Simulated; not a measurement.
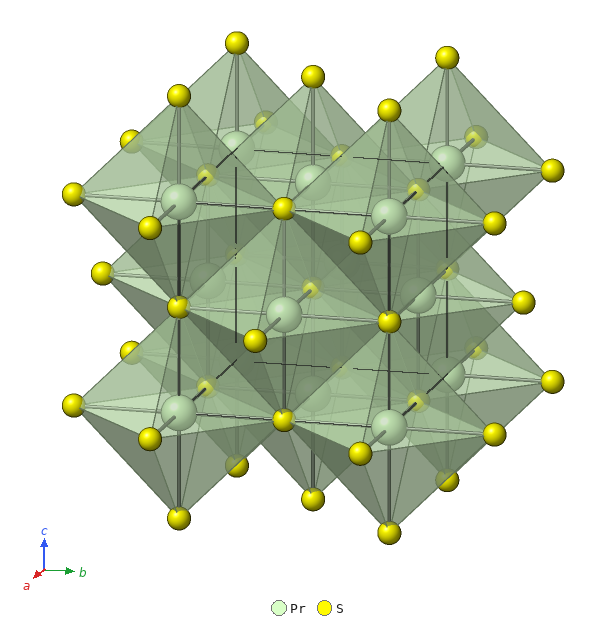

Drawn in the polyhedral manner and seen slightly off an axis. Atoms at the boundary of the conventional unit cell (the box) are drawn once for each face, edge or corner they touch. A few atoms beyond the faces are included. Cell: a = 5.763 Å, b = 5.763 Å, c = 5.763 Å, α = 90.00°, β = 90.00°, γ = 90.00°.

- The material is PrS.
- It is face-centred cubic, space group Fm-3m (No. 225).
- Its structure type: rock salt (NaCl type).
- Atoms per cell: 8 (4 Pr, 4 S).
- The polyhedra are PrS6 octahedra; they share corners and edges.
- Each Pr atom is coordinated by six S in an octahedral arrangement at about 2.9 Å. The S atoms are each bonded to six Pr in an octahedral arrangement at about 2.9 Å.
- The bonds build a three-dimensional framework.

The cell started as a structure as deposited in the Crystallography Open Database. Earlier steps of the study may have refined or changed the cell and positions. It was set up as input for a calculation with the program.

Run time: the run behind this (2 atoms in its input) lasted 0.06 s of wall time on 2 threads of Arm Neoverse V1, with a peak memory of 0.077 GiB. The host was shared, so the time is rough. The program was a development build.
